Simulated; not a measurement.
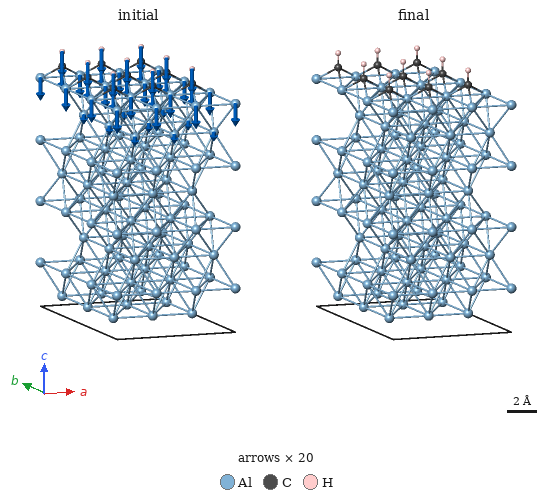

The structure of a slab of composition Al8HC (cut from the P6_3/mmc phase) before (left) and after (right) a constrained relaxation, at one scale. The blue arrows give the displacements, 20 times their true length.

A ball-and-stick model of the 3 × 3 repeat of the cell, outlined in the plane, without the vacuum, seen from a free direction.

Case: CH put at a hollow Al-Al-Al site. The slab is the (0 0 1) face of Al with CH on it. 4 atoms are held fixed.

Method: DFT PBEsol, scalar-relativistic, plane waves, PAW.

The input:
```yaml
crystal:
  lattice:
    - [2.8362844922, 0.0, 0.0]
    - [-1.4181422461, 2.4562944226, 0.0]
    - [0.0, 0.0, 36.4137615421]
  atoms:
    - { symbol: Al, position: [0.3333333333, 0.6666666667, 0.2334282327] }
    - { symbol: Al, position: [0.0, 0.0, 0.2974297877] }
    - { symbol: Al, position: [0.6666666667, 0.3333333333, 0.3614313427] }
    - { symbol: Al, position: [0.0, 0.0, 0.4254328977] }
    - { symbol: Al, position: [0.3333333333, 0.6666666667, 0.488926516] }
    - { symbol: Al, position: [0.0, 0.0, 0.5532053935] }
    - { symbol: Al, position: [0.6666666667, 0.3333333333, 0.617555792] }
    - { symbol: Al, position: [0.0, 0.0, 0.6828598331] }
    - { symbol: C, position: [0.3333333333, 0.6666666667, 0.7130681926] }
    - { symbol: H, position: [0.3333333333, 0.6666666667, 0.7432765521] }
basis:
  ecutwfc: 420
kpoints:
  mp_grid: { grid: [12, 12, 1] }
hamiltonian:
  xc: pbesol
scf:
  occupations: { method: gaussian, width: 0.1 }
output:
  forces: true
  eigenvalues: true
  write_density: true
  write_potential: true
  elf: true
  volumetric_format: npy
relax:
  adjacent_minimum: "off"
  f_tol: 0.03
  max_steps: 70
  constraints: [{ sites: [0, 1, 2, 3] }]
efield:
  axis: 3
  dipole_correction: true
  ramp_width: 0.04
```

Run as
```bash
dft run input.yaml --threads 2 --pin off --max-ram 5120MiB --backend cpu --events-out ev --progress --plain --runs-dir out
```

Question: Summarise the run.

Answer: The atom that moves furthest is H10 (0.10 Å along the normal (−c)). Largest moves by element: H 0.10 Å, C 0.10 Å, Al 0.09 Å. The cell stays as it was. Among the contacts that change: Al7–Al8 2.887 → 2.845 Å, Al6–Al7 2.859 → 2.835 Å, Al5–Al6 2.857 → 2.838 Å, Al4–Al5 2.833 → 2.846 Å. After 3 accepted moves (5 points after the start) the energy has fallen by 7.8 meV per cell of the calculation. Largest force component: 0.14 eV/Å at the start, 0.0084 eV/Å at the end. The line search rejected the trial step at point 2 of the run, counted from 0. 1 step only repeated the SCF at the same geometry. Cost: 65 s on 2 threads of Intel(R) Xeon(R) Processor @ 2.70GHz, on a shared host, peak memory 0.53 GiB.

Limits of the set-up: the periodic images lie only 2.8 Å apart, so the values are limited by the cell's size.
